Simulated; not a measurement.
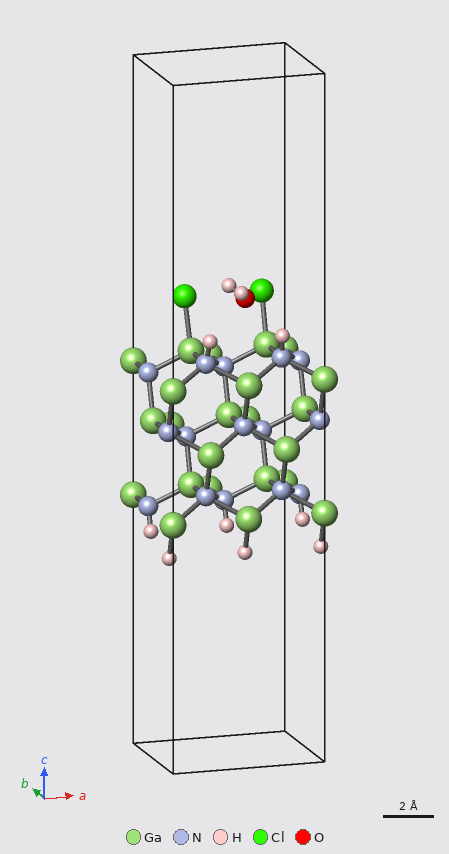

View from the side at a slight tilt, drawn as a ball-and-stick model. The wireframe shows the simulation cell. Finite groups of bonded atoms are drawn whole.

Ga12H8N12Cl2O, a = 6.39 Å, b = 5.21 Å, c = 28.54 Å, α = 90.00°, β = 90.00°, γ = 90.00°.

Computational set-up: DFT PBE+D3(BJ), scalar-relativistic, plane waves, PAW, a basis cut at 420 eV, k-point mesh 3×3×1, Gaussian smearing of 0.05 eV, no spin polarisation.

> What is the band gap, if any?

A semiconductor at this level, with a gap of 2.27 eV on the k-mesh (the true edges may lie between mesh points, so the gap can be somewhat smaller).

Origin of the cell: a structure based on an entry of the Crystallography Open Database, from which, or from its relaxed cell, a slab was cut and an adsorbate added. The atoms were relaxed in a fixed cell with DFT PBE+D3(BJ), scalar-relativistic, plane waves, PAW, but for twelve held in place.

Some atoms or directions were held in place while the rest relaxed, and force components of up to 1.0 eV/Å remain.

Cost: the PBE+D3(BJ) relaxation behind this (35 atoms in its input) took 33 min (wall time) on 4 threads of Arm Neoverse V2, with a peak memory of 2.8 GiB. The host was shared, so the time is rough. The program was a development build.
